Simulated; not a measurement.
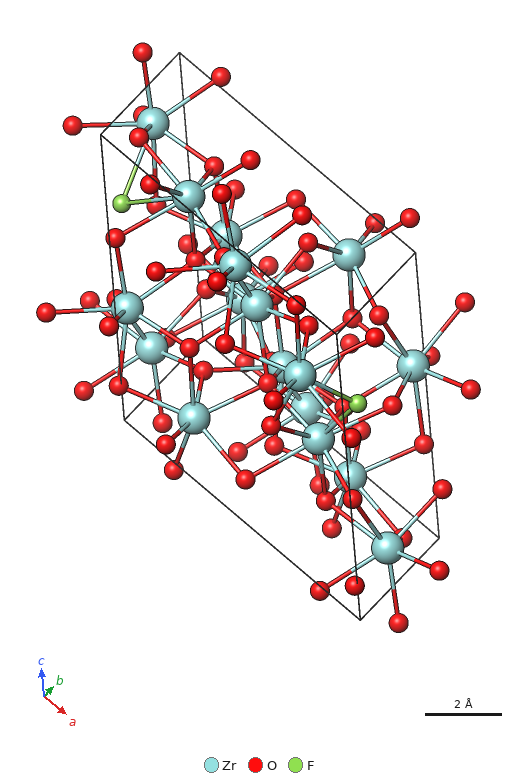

Fig. 1: The structure as given in the input (ball-and-stick view of the cell of the calculation, seen slightly off an axis; bonded neighbours outside the cell are drawn too). An atom can appear more than once, as a periodic image.

## Single-point calculation of Zr$_{16}$O$_{32}$F (part 1 of 3)

The run: single-point calculation of Zr$_{16}$O$_{32}$F (defect cell, 49 atoms in the cell). Method and program: DFT PBE, scalar-relativistic, plane waves, PAW, spin-polarised.

The structure derives from an entry of the Crystallography Open Database.

Input
```yaml
crystal:
  lattice:
    - [-5.26, 5.068, 5.077]
    - [5.26, -5.068, 5.077]
    - [5.26, 5.068, -5.077]
  atoms:
    - { symbol: Zr, position: [0.7401828903, 0.3514703953, 0.3524052799] }
    - { symbol: Zr, position: [0.2482908769, 0.8625423012, 0.3517020229] }
    - { symbol: Zr, position: [0.2393776541, 0.3562099482, 0.8485117094] }
    - { symbol: Zr, position: [0.7495321949, 0.8637895805, 0.8555912853] }
    - { symbol: Zr, position: [0.2636723299, 0.1405125421, 0.1518685582] }
    - { symbol: Zr, position: [0.7593359571, 0.6407548173, 0.1497281319] }
    - { symbol: Zr, position: [0.76282626, 0.140406956, 0.6512005645] }
    - { symbol: Zr, position: [0.2783249679, 0.6516874503, 0.6535048773] }
    - { symbol: Zr, position: [0.013961281, 0.1075313354, 0.3715500292] }
    - { symbol: Zr, position: [0.5069221017, 0.6091510284, 0.3671370081] }
    - { symbol: Zr, position: [0.5187282675, 0.1172962233, 0.8717905646] }
    - { symbol: Zr, position: [0.006963319, 0.6041036792, 0.8706766364] }
    - { symbol: Zr, position: [0.998661671, 0.3929785665, 0.1391165874] }
    - { symbol: Zr, position: [0.4900243944, 0.8861536114, 0.1293135802] }
    - { symbol: Zr, position: [0.4945959244, 0.3928373049, 0.6350023892] }
    - { symbol: Zr, position: [0.9934400561, 0.8814916544, 0.6326470832] }
    - { symbol: O, position: [0.9093939781, 0.2582691959, 0.2864685786] }
    - { symbol: O, position: [0.4014749669, 0.7497715958, 0.2706350886] }
    - { symbol: O, position: [0.4134839788, 0.263638424, 0.784752656] }
    - { symbol: O, position: [0.9061711646, 0.7549932158, 0.7843819344] }
    - { symbol: O, position: [0.2333008506, 0.3738310603, 0.2293450989] }
    - { symbol: O, position: [0.7318622531, 0.879380011, 0.2237334679] }
    - { symbol: O, position: [0.72899147, 0.3770224124, 0.7332748073] }
    - { symbol: O, position: [0.2429890371, 0.8906507919, 0.7218530293], spin: 0.11 }
    - { symbol: O, position: [0.9838249506, 0.0099449307, 0.1065609162] }
    - { symbol: O, position: [0.4756242402, 0.5073531562, 0.098044293] }
    - { symbol: O, position: [0.4847732828, 0.00766794, 0.6043969937] }
    - { symbol: O, position: [0.9991401438, 0.5847537609, 0.5832728949], spin: 0.52 }
    - { symbol: O, position: [0.6255953768, 0.1069321804, 0.3882734555] }
    - { symbol: O, position: [0.1765471054, 0.6330165633, 0.4004301591] }
    - { symbol: O, position: [0.1586960331, 0.1233338794, 0.9014196714] }
    - { symbol: O, position: [0.6584910814, 0.6309104151, 0.9014646189] }
    - { symbol: O, position: [0.7374041539, 0.3859069315, 0.123056618] }
    - { symbol: O, position: [0.2272050268, 0.8787970625, 0.1088603292] }
    - { symbol: O, position: [0.2348682986, 0.3857340572, 0.6138850772] }
    - { symbol: O, position: [0.7332819396, 0.8841069545, 0.6162428351] }
    - { symbol: O, position: [0.5251256778, 0.367196096, 0.3920530668] }
    - { symbol: O, position: [0.02084978, 0.8597694322, 0.3837779788] }
    - { symbol: O, position: [0.0304632259, 0.3671888772, 0.9060056675], spin: 0.2 }
    - { symbol: O, position: [0.5262992074, 0.8704035481, 0.8913235696] }
    - { symbol: O, position: [0.2737554927, 0.1317114398, 0.4072341787] }
    - { symbol: O, position: [0.7610205829, 0.63347508, 0.3976776892], spin: 0.06 }
    - { symbol: O, position: [0.7744920805, 0.1344709717, 0.9064545598] }
    - { symbol: O, position: [0.2600751348, 0.6288947269, 0.8905021007] }
    - { symbol: O, position: [0.4839611959, 0.1178954245, 0.0976302168] }
    - { symbol: O, position: [0.9823183079, 0.6162554876, 0.098277504] }
    - { symbol: O, position: [0.9876332678, 0.1047727382, 0.5991740814], spin: 0.2 }
    - { symbol: O, position: [0.4885482935, 0.6197900607, 0.6014505932] }
    - { symbol: F, position: [-0.0678669759, 0.3540103421, 0.6093782928], spin: 0.11 }
magnetization:
  spin_polarized: true
basis:
  ecutwfc: 420
  fft_grid_basis: typed
kpoints:
  mp_grid: { grid: [2, 2, 2] }
hamiltonian:
  xc: pbe
  pseudopotentials: { kind: paw }
scf:
  occupations: { method: gaussian, width: 0.05 }
output:
  forces: true
  stress: false
  eigenvalues: true
  bader: true
  write_density: true
  volumetric_format: npy
  populations: true
```

Hardware: 4 threads of Arm Neoverse N1, 98 GiB of memory available, shared host.

Launch command:
```bash
dft run input.yaml --threads 4 --pin off --max-ram 10240MiB --backend cpu --events-out ev --progress --plain --runs-dir out
```

The program's output
```
Engine: dft, aarch64-unknown-linux-gnu
Pseudopotentials: kind: paw
Pseudopotential: Zr, paw, valence charge 12, recommended cutoff 420 eV (normal), Zr.paw
Pseudopotential: O, paw, valence charge 6, recommended cutoff 420 eV (normal), O.paw
Pseudopotential: F, paw, valence charge 7, recommended cutoff 420 eV (normal), F.paw
Functional definition: PBE
  parameter kappa = 0.804
  parameter beta = 0.06672455060314922
  exchange = pbe_x(kappa = kappa, mu = beta*pi^2/3)
  correlation = pbe_c(beta = beta)
Crystal: 49 atoms, lattice volume = 541.364 Å³
Basis set: ecut = 420 eV, 10541 PW (Γ), exchange–correlation on 120×120×120 points (8 copies of the dense FFT grid, shifted against one another)
Bands: 246, of which v1, the nominal top of the filled ones, is band 196 counted from 1 (195 counted from 0)
Symmetry: 1 space group operations
Space group: P1 (ITA 1), of the structure as read, at distance tolerance 8.2e-5 Å
Magnetic group: BNS 1.1 (UNI 1), of the structure as read, at distance tolerance 8.2e-5 Å
k-points: 8
Non-local potential: Zr, projectors of the file, l = 0: 3, l = 1: 2, l = 2: 2, l = 3: 2
Non-local potential: O, projectors of the file, l = 0: 2, l = 1: 2, l = 2: 1
Non-local potential: F, projectors of the file, l = 0: 2, l = 1: 2, l = 2: 1
PAW form: soft (Blöchl's): semilocal exchange-correlation on the pseudo side does not see the compensation charge
PAW one-centre angular grid: Zr, 590 points (default); XC on 64 Gauss nodes
PAW one-centre angular grid: O, 110 points (default); XC on 64 Gauss nodes
PAW one-centre angular grid: F, 110 points (default); XC on 64 Gauss nodes
Initial density: superposition of atomic densities (chi_scale 0.1, normalization cell, long waves kept (reshape's long-wave potential 0.28 eV rms))
Starting moments: Σ|m| = 1.2 μB on 6 of 49 sites
Initial wavefunctions: pseudopotential atomic-orbital guess
Functional: x = pbe(κ = 0.804, μ = 0.2195149727645171), c = pbe(β = 0.06672455060314922)
SCF iter   1: F=—  HF=-85986.046438 eV  |F-HF|=—  |Δ(HF+E_count)|=         —  Δρ=5.40e-2 (↑5.12e-2 ↓5.40e-2)  dr2=7.88e1  dr2_m=2.13e-1  M=1.000 μB ∫|m|=1.112 μB  β_m=0.30  ethr=3.10e-3  ⟨swp⟩=5.1  Hψ=14602  notcnv=0  defer=197
Mixer restart at iter 1: flushing history
preconditioner: auto → Resta (q_TF=auto, 2.584 Å⁻¹)  ε∞=4.3  [insulator: Δε(μ)=0.434 eV  Ē_g=16.718 eV  σ=0.050 eV  W_gap=1.00  n_scr=156 (ndim 8)  ℏωp=30.2 eV  f_vac=0.000  D(μ)=0.00/eV (n_scr^D=0)  ε∞_Penn≈4.3]
spin=Collinear: Resta preconditioning applied to the charge; magnetization (m = ρ↑ − ρ↓) channel mixes plain (no charge-response kernel on spin).
SCF iter   2: F=—  HF=-85980.080575 eV  |F-HF|=—  |Δ(HF+E_count)|=    5.97e0  Δρ=2.43e-2 (↑2.12e-2 ↓2.43e-2)  dr2=1.47e1  dr2_m=2.17e-1  M=1.000 μB ∫|m|=1.103 μB  β_m=0.37  ethr=3.10e-3  ⟨swp⟩=3.5  Hψ=6984  notcnv=0  defer=702
SCF iter   3: F=—  HF=-85983.769829 eV  |F-HF|=—  |Δ(HF+E_count)|=    3.69e0  Δρ=1.47e-2 (↑1.39e-2 ↓1.47e-2)  dr2=3.76e0  dr2_m=7.02e-2  M=1.000 μB ∫|m|=1.114 μB  β_m=0.59  ethr=3.10e-3  ⟨swp⟩=2.1  Hψ=5432  notcnv=0  defer=698
SCF iter   4: F=—  HF=-85987.914125 eV  |F-HF|=—  |Δ(HF+E_count)|=    4.14e0  Δρ=5.44e-3 (↑4.40e-3 ↓5.44e-3)  dr2=3.89e-1  dr2_m=8.70e-3  M=1.000 μB ∫|m|=1.102 μB  β_m=0.62  ethr=9.62e-4  ⟨swp⟩=3.1  Hψ=7574  notcnv=0  defer=696
SCF iter   5: F=—  HF=-85988.073638 eV  |F-HF|=—  |Δ(HF+E_count)|=   1.60e-1  Δρ=2.62e-3 (↑1.86e-3 ↓2.62e-3)  dr2=9.33e-2  dr2_m=4.06e-3  M=1.000 μB ∫|m|=1.106 μB  β_m=0.71  ethr=9.95e-5  ⟨swp⟩=2.5  Hψ=6757  notcnv=0  defer=693
SCF iter   6: F=—  HF=-85988.105542 eV  |F-HF|=—  |Δ(HF+E_count)|=   3.19e-2  Δρ=9.17e-4 (↑8.39e-4 ↓9.17e-4)  dr2=1.72e-2  dr2_m=2.24e-4  M=1.000 μB ∫|m|=1.111 μB  β_m=0.71  ethr=2.39e-5  ⟨swp⟩=2.0  Hψ=6151  notcnv=0  defer=693
SCF iter   7: F=—  HF=-85988.107072 eV  |F-HF|=—  |Δ(HF+E_count)|=   1.53e-3  Δρ=3.88e-4 (↑3.59e-4 ↓3.88e-4)  dr2=2.55e-3  dr2_m=5.99e-5  M=1.000 μB ∫|m|=1.114 μB  β_m=0.73  ethr=4.41e-6  ⟨swp⟩=2.1  Hψ=6650  notcnv=0  defer=689
SCF iter   8: F=—  HF=-85988.108313 eV  |F-HF|=—  |Δ(HF+E_count)|=   1.24e-3  Δρ=2.46e-4 (↑1.61e-4 ↓2.46e-4)  dr2=5.70e-4  dr2_m=4.88e-5  M=1.000 μB ∫|m|=1.115 μB  β_m=0.78  ethr=6.52e-7  ⟨swp⟩=2.0  Hψ=6009  notcnv=0  defer=689
SCF iter   9: F=—  HF=-85988.108566 eV  |F-HF|=—  |Δ(HF+E_count)|=   2.53e-4  Δρ=1.05e-4 (↑9.64e-5 ↓1.05e-4)  dr2=1.73e-4  dr2_m=2.61e-6  M=1.000 μB ∫|m|=1.115 μB  β_m=0.71  ethr=1.46e-7  ⟨swp⟩=2.0  Hψ=6040  notcnv=0  defer=689
SCF iter  10: F=—  HF=-85988.108573 eV  |F-HF|=—  |Δ(HF+E_count)|=   6.79e-6  Δρ=3.49e-5 (↑3.02e-5 ↓3.49e-5)  dr2=1.50e-5  dr2_m=8.81e-7  M=1.000 μB ∫|m|=1.115 μB  β_m=0.72  ethr=4.42e-8  ⟨swp⟩=2.0  Hψ=6040  notcnv=0  defer=689
SCF iter  11: F=—  HF=-85988.108570 eV  |F-HF|=—  |Δ(HF+E_count)|=   2.82e-6  Δρ=1.58e-5 (↑1.14e-5 ↓1.58e-5)  dr2=2.66e-6  dr2_m=2.62e-7  M=1.000 μB ∫|m|=1.114 μB  β_m=0.83  ethr=3.84e-9  ⟨swp⟩=2.0  Hψ=6032  notcnv=0  defer=689
SCF iter  12: F=—  HF=-85988.108572 eV  |F-HF|=—  |Δ(HF+E_count)|=   1.72e-6  Δρ=1.24e-5 (↑1.08e-5 ↓1.24e-5)  dr2=2.40e-6  dr2_m=2.74e-8  M=1.000 μB ∫|m|=1.114 μB  β_m=0.69  ethr=6.80e-10  ⟨swp⟩=2.0  Hψ=6040  notcnv=0  defer=689
SCF iter  13: F=—  HF=-85988.108571 eV  |F-HF|=—  |Δ(HF+E_count)|=   2.77e-7  Δρ=1.88e-6 (↑1.88e-6 ↓1.86e-6)  dr2=4.83e-8  dr2_m=1.54e-9  M=1.000 μB ∫|m|=1.114 μB  β_m=0.74  ethr=6.15e-10  ⟨swp⟩=2.0  Hψ=5785  notcnv=0  defer=689
SCF iter  14: F=-85988.108571 eV  HF=-85988.108571 eV  |F-HF|=4.58e-9  |Δ(HF+E_count)|=   4.94e-8  Δρ=1.35e-6 (↑7.36e-7 ↓1.35e-6)  dr2=1.65e-8  dr2_m=1.24e-9  M=1.000 μB ∫|m|=1.114 μB  ethr=1.24e-11  ⟨swp⟩=10.1  Hψ=18385  notcnv=0
SCF 1 converged in 14 iterations: F = -85988.108571 eV  dr2 = 1.65e-8
  greatest PAW one-centre occupation: 0.995 electrons in one spin orbital (limit 2), on the Zr atom at site 10 (counted from 0), in its partial waves of l = 0
```

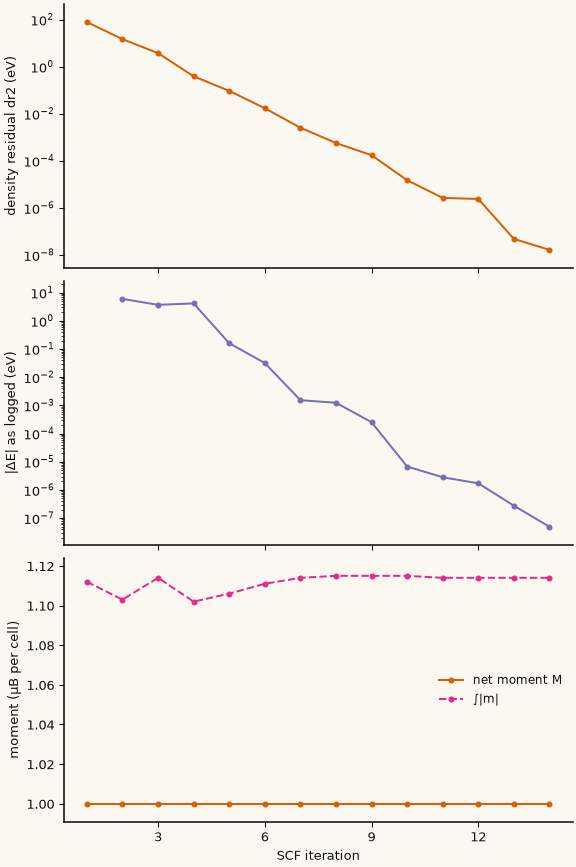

Fig. 2: Convergence of the self-consistent field: density residual dr2, size of the energy change and magnetic moment against the SCF iteration. The residual falls at every step. The net moment stays at 1.0 μB per cell.

```
SCF converged after 14 iterations
Magnetization: 1.0000 μB (196.0000 up, 195.0000 down)
Absolute magnetization: 1.1157 μB (∫|ρ↑−ρ↓|, with the PAW one-centre terms)
Spin contamination: 0.0034 ħ² per cell (⟨S²⟩ above its minimum at these occupations)
Per-site moments (μB) at R_I (Å): [(-0.003465782853701899, 0.8685869870530326), (-0.00011913813182038142, 0.844253323068623), (0.0001376194229208291, 0.8366843458630654), (-0.00015597305785557472, 0.8372103883727491), (-2.4730888419437547e-5, 0.8347199054027656), (-0.0002486625422226733, 0.8381386763147546), (0.0015232082969981455, 0.862673083315639), (-0.005111900603141288, 0.8408838488766912), (5.452656055251057e-5, 0.8475487365622302), (0.0015865622292029616, 0.8332119538468409), (0.0036763689296038893, 0.8370304487545627), (-0.0006690995325421891, 0.8423686997659815), (-0.00035798227243615086, 0.8437893267653626), (-8.09257403862317e-5, 0.8443654833453507), (-0.00018358425077095577, 0.8383946699098856), (-0.002381185171130443, 0.8416579040632357), (0.005703044551108746, 0.8475487365622302), (0.005368942356076663, 0.8332119538468409), (0.008492602577363794, 0.8370304487545627), (0.002433410969866808, 0.8423686997659815), (0.0057708648628242345, 0.8437893267653626), (0.0038948524018017606, 0.8443654833453507), (0.002709879409861346, 0.8383946699098856), (0.11496562236889685, 0.8416579040632357), (0.0017127656760825257, 0.8372103883727491), (0.007915821213692373, 0.8366843458630654), (0.003931512895397045, 0.844253323068623), (0.5186398240260857, 0.8406508841845473), (0.005094014978489034, 0.855095182236879), (0.026586703772565754, 0.8408838488766912), (0.006098918935945664, 0.8347199054027656), (0.002543911031867026, 0.8381386763147546), (0.004651397606577508, 0.8817599707654522), (0.001355598783108867, 0.877219774469104), (0.003162887273279221, 0.8881736396679779), (0.0017579845635690354, 0.8713764006747997), (0.0005513691349526341, 0.8685869870530326), (0.000960031407753424, 0.8794520634368038), (0.004798144692405544, 0.873874537453776), (0.001989991497697238, 0.8638657388614984), (0.0009254257478208156, 0.8805070363018924), (0.05859105719459557, 0.8674811691823261), (0.004375537307569726, 0.8781301910613308), (0.007058338827920955, 0.8751484524181408), (0.008897695497870704, 0.8810631515723377), (0.0036958639777662813, 0.8608383642374156), (0.013474773521496553, 0.8704224185122778), (0.00030029161825458636, 0.8761333258878712), (0.10617805212417875, 0.8406508841845473)]
Free energy (F): -85988.108571 eV
Harris-Foulkes:  -85988.108571 eV  (|F-HF|=4.58e-9)
Internal energy: -85988.108565 eV  (E = F + TS)
E sigma→0 (E₀):  -85988.108568 eV
Entropy (-TS):   -0.000007 eV (-0.000 meV/atom)
Fermi energy:    11.520922 eV
--- Per-component energies (eV) ---
  E_band       = -1118.218100
  E_kinetic    = 11222.340780
  E_local      = -19096.499365  (includes V_loc(G=0)·N_el)
  E_nonlocal   = 2818.808341
  E_hartree    = 6317.500414
  E_xc         = -5072.433975
  E_vxc        = -6229.170929  (∫ρ·V_xc dr)
  E_paw        = -52504.973386  (= ΣΔE_a)
  E_vpaw       = -2468.781494  (= ΣTr[D̂ρ^β])
  E_aug_tail   = 0.081635  (compensation charges beyond the density's cutoff)
  E_ewald      = -29672.933009
  E_smearing   = -0.000007  (= −TS)
  E_closure    = 0.000000  (closes the sum)
  Σ components = -85988.108571   (vs F -85988.108571, Δ=0.00e0)
--- Forces (eV/Å), atoms counted from 1 ---
  atom   1  Zr     0.02920243    -0.02738187     0.00274418
  atom   2  Zr    -0.00409528     0.02866698    -0.01288475
  atom   3  Zr    -0.02185990    -0.00940240    -0.00426152
  atom   4  Zr     0.00421192    -0.02803495    -0.00496282
  atom   5  Zr    -0.00373980    -0.00950133    -0.00891194
  atom   6  Zr    -0.02206553    -0.02088393    -0.01685460
  atom   7  Zr     0.01584221     0.02049203     0.02005276
  atom   8  Zr     0.01297972     0.02509689    -0.01585289
  atom   9  Zr     0.02841032     0.00036882     0.00452003
  atom  10  Zr     0.03830714     0.02833942    -0.00019769
  atom  11  Zr     0.00686936     0.00407264     0.01575378
  atom  12  Zr     0.04110999     0.03608256    -0.01014134
  atom  13  Zr     0.01572573    -0.01696962     0.00498562
  atom  14  Zr    -0.04184623     0.00442232     0.00236052
  atom  15  Zr    -0.00305320     0.03432555     0.01156488
  atom  16  Zr    -0.01346639     0.01242818    -0.00241717
  atom  17  O     -0.01270790     0.00859781    -0.00273212
  atom  18  O     -0.00645131    -0.00900734     0.02301428
  atom  19  O     -0.00403768     0.00141528    -0.02230803
  atom  20  O     -0.02009443    -0.01220987    -0.01820527
  atom  21  O     -0.01353597     0.00998557    -0.00436722
  atom  22  O      0.01166429    -0.01306784    -0.01701750
  atom  23  O     -0.01498709    -0.02462165    -0.03387626
  atom  24  O      0.01001139     0.01551741     0.00281612
  atom  25  O     -0.00584514    -0.00518182    -0.01048161
  atom  26  O     -0.00598857     0.01443203     0.00589522
  atom  27  O     -0.00369400    -0.00721552    -0.00436621
  atom  28  O     -0.03358378    -0.03609726     0.04893588
  atom  29  O      0.02586097     0.01588844     0.00801778
  atom  30  O     -0.01263458    -0.02318180     0.01824383
  atom  31  O     -0.00719950     0.00467735    -0.00662152
  atom  32  O      0.01025283     0.01049183    -0.01121334
  atom  33  O     -0.00685877    -0.00970195     0.01019608
  atom  34  O     -0.00784998    -0.01745122     0.00991881
  atom  35  O     -0.01251653    -0.01710117     0.00012133
  atom  36  O     -0.00803881     0.01417251    -0.03924609
  atom  37  O     -0.01673192     0.00841495     0.01402440
  atom  38  O      0.02248443     0.01528288    -0.01353025
  atom  39  O      0.01371025    -0.00151894    -0.00857134
  atom  40  O      0.00822614     0.00073457     0.01985833
  atom  41  O      0.00116256    -0.00124198     0.01433920
  atom  42  O     -0.01067903    -0.02135755     0.00389470
  atom  43  O      0.00344860    -0.02417080    -0.00299022
  atom  44  O     -0.00902017    -0.01528712     0.02412318
  atom  45  O      0.00621301     0.00138856    -0.00290838
  atom  46  O     -0.00670467     0.00235913    -0.00075998
  atom  47  O     -0.00795549    -0.01028178     0.03377836
  atom  48  O     -0.00514747     0.01637838     0.01674071
  atom  49  F      0.03672204     0.02680733    -0.04023399
  max |Σ_I F_I| component: 3.03e-5 eV/Å
--- Band table (eV; the first three rows and the last of 16) ---
```

Time and hardware: the run behind this (49 atoms in its input) took 5.6 min of wall time on 4 threads of Arm Neoverse N1. The machine was shared, so the time is rough. The program was a development build.
